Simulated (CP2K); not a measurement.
# HfN: 6 runs along one coordinate

System: HfN (F-43m, 2 atoms in the cell).
Method: Kohn-Sham DFT of a periodic cell, r2SCAN, GTH-SCAN with UZH-TZVP basis, no spin polarisation (CP2K 2026.2).

The 6 runs differ only in the geometry, by an even scaling of the cell at fixed fractional positions. The structure derives from a Materials Project entry.

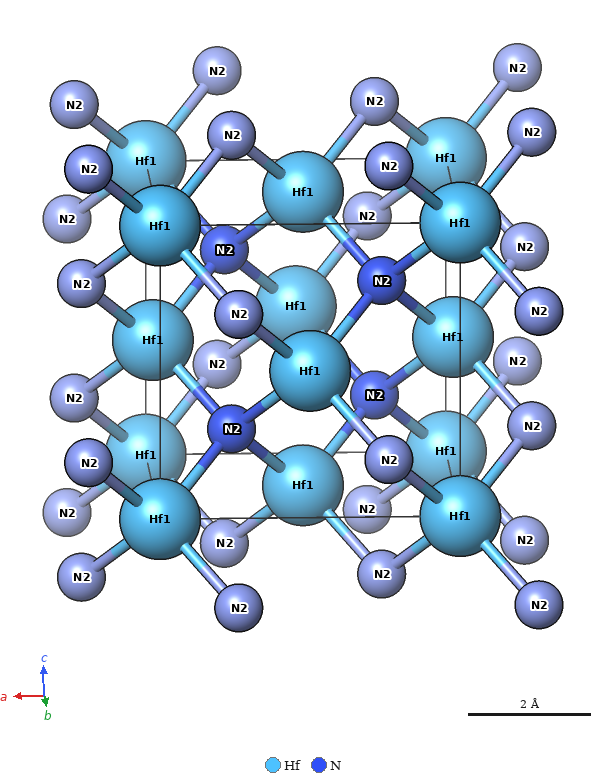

Figure 1. The structure of run 4 (ball-and-stick view of the cell 4 times as large as that of the calculation, set on its symmetry axes, seen at an oblique angle; neighbours outside the cell are drawn fainter; atoms are numbered from 1 in the order of the input). An atom can appear more than once, as a periodic image.

**Input of run 4**
```
&GLOBAL
  PROJECT hfn_eos
  RUN_TYPE ENERGY_FORCE
  PRINT_LEVEL LOW
&END GLOBAL
&FORCE_EVAL
  METHOD QS
  STRESS_TENSOR ANALYTICAL
  &DFT
    BASIS_SET_FILE_NAME BASIS_MOLOPT_UZH
    POTENTIAL_FILE_NAME POTENTIAL_UZH
    WFN_RESTART_FILE_NAME previous-RESTART.kp
    &MGRID
      CUTOFF 675
      REL_CUTOFF 60
      NGRIDS 5
    &END MGRID
    &QS
      METHOD GPW
      EPS_DEFAULT 1.0E-9
    &END QS
    &KPOINTS
      SCHEME MONKHORST-PACK 9 9 9
      GAMMA_CENTERED T
      SYMMETRY T
      SYMMETRY_BACKEND SPGLIB
    &END KPOINTS
    &SCF
      SCF_GUESS RESTART
      EPS_SCF 1.0E-6
      MAX_SCF 100
      ADDED_MOS 13
      CHOLESKY OFF
      EPS_EIGVAL 1.0E-7
      &DIAGONALIZATION ON
        ALGORITHM STANDARD
      &END DIAGONALIZATION
      &MIXING ON
        METHOD BROYDEN_MIXING
        ALPHA 0.4
        BETA 1.5
        NBUFFER 8
      &END MIXING
      &SMEAR ON
        METHOD FERMI_DIRAC
        ELECTRONIC_TEMPERATURE [K] 1160.452
      &END SMEAR
    &END SCF
    &XC
      &XC_FUNCTIONAL
        &MGGA_X_R2SCAN
        &END MGGA_X_R2SCAN
        &MGGA_C_R2SCAN
        &END MGGA_C_R2SCAN
      &END XC_FUNCTIONAL
    &END XC
    &PRINT
      &KPOINTS ON
      &END KPOINTS
      &MULLIKEN ON
      &END MULLIKEN
      &MO ON
        ENERGIES T
        OCCUPATION_NUMBERS T
        &EACH
          QS_SCF 0
        &END EACH
        ADD_LAST NUMERIC
      &END MO
    &END PRINT
  &END DFT
  &SUBSYS
    &CELL
      A 3.4946342460 0.0000000000 0.0000000000
      B 1.7473171230 3.0264420340 0.0000000000
      C 1.7473171230 1.0088140113 2.8533569134
      PERIODIC XYZ
    &END CELL
    &COORD
      SCALED
      Hf  0.0000000000 0.0000000000 0.0000000000
      N   0.2500000000 0.2500000000 0.2500000000
    &END COORD
    &KIND Hf
      BASIS_SET TZVP-MOLOPT-SCAN-GTH-q12
      POTENTIAL GTH-SCAN-q12
    &END KIND
    &KIND N
      BASIS_SET TZVP-MOLOPT-SCAN-GTH-q5
      POTENTIAL GTH-SCAN-q5
    &END KIND
    &PRINT
      &ATOMIC_COORDINATES ON
      &END ATOMIC_COORDINATES
      &CELL ON
      &END CELL
    &END PRINT
  &END SUBSYS
  &PRINT
    &FORCES ON
    &END FORCES
    &STRESS_TENSOR ON
    &END STRESS_TENSOR
  &END PRINT
&END FORCE_EVAL
```

Command:
```bash
OMP_NUM_THREADS=1 cp2k.psmp -i hfn_eos.inp -o hfn_eos.out
```

Lattice vectors (Å) and fractional positions of run 4:
```
   3.494634    0.000000    0.000000
   1.747317    3.026442    0.000000
   1.747317    1.008814    2.853357
Hf  0.000000  0.000000  0.000000
N   0.250000  0.250000  0.250000
```

Run 5 differs from it as follows:
```diff
-      A 3.4946342460 0.0000000000 0.0000000000
-      B 1.7473171230 3.0264420340 0.0000000000
-      C 1.7473171230 1.0088140113 2.8533569134
+      A 3.5173273120 0.0000000000 0.0000000000
+      B 1.7586636560 3.0460948057 0.0000000000
+      C 1.7586636560 1.0153649352 2.8718857243
```

**Results, with one run withheld**

| run | volume per atom (Å³) | free energy per atom, from the lowest run given (meV) | pressure (GPa) |
| --- | --- | --- | --- |
| 1 | 13.906 | 4.88 | 4.96 |
| 2 | 14.201 | 0.00 | 0.40 |
| 3 | 14.497 | 3.13 | −3.71 |
| 4 | 15.089 | 30.24 | −10.67 |
| 5 | 15.385 | ? | ? |
| 6 | 15.681 | 80.54 | −16.38 |

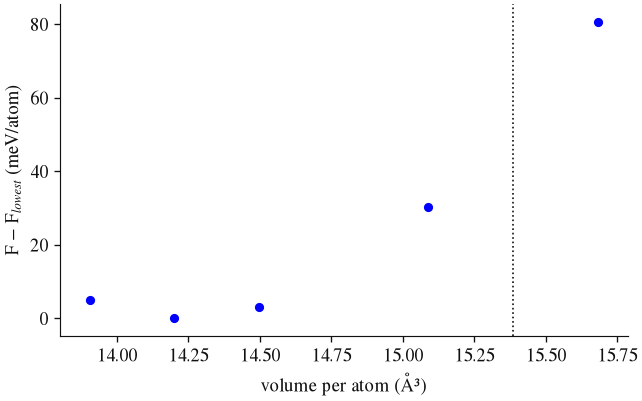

Figure 2. Free energy per atom of the runs given; the dotted line marks run 5.

Fit the runs given and predict run 5.

A cubic polynomial in V^(−2/3) (the Birch–Murnaghan form), fitted to the 5 runs given, misses them by under 0.01 meV per atom. With x = V^(−2/3) − 0.16701 Å⁻², it reads F = 7.6775 − 4674.1 x + 7.0613e+05 x² + 6.4282e+05 x³ (meV per atom). At run 5 it gives 52.80 meV per atom, and the run itself gives 52.76. The slope of the fit gives a pressure −dF/dV of −13.66 GPa there, and the run prints −13.67 GPa. The fit has its minimum at 14.229 Å³ per atom, where V d²F/dV² gives 207 GPa: the bulk modulus at this level, since symmetry fixes the shape and the positions.

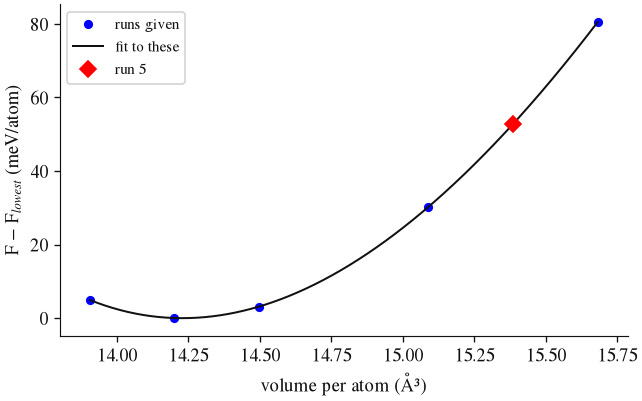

Figure 3. The fit and the withheld run.

**Some lines of the output (run 5)**
```
[...]
 CELL| Volume [angstrom^3]:                                            30.769707
 CELL_REF| Volume [angstrom^3]:                                        30.769707
                        Smear method:                                FERMI_DIRAC
  Step     Update method      Time    Convergence         Total energy    Change
  Fermi energy:                                                 0.35664542356865
  Total energy:                                               -59.54956814528138
  Total energy (extrapolated to T->0):                        -59.54916334157019
 MO| E(Fermi):            0.356645 a.u.          9.704816 eV
```

Notes: Spin–orbit coupling is left out, which matters for Hf. The cell holds an odd number of electrons but the run has no spin polarisation.

Timing: 6 timed runs behind this (r2SCAN single point; inputs of 2 atoms) needed 81 s to 1.7 min of wall time each (median 85 s), on one thread of Arm Neoverse V2. The hosts were shared, so the times are rough.
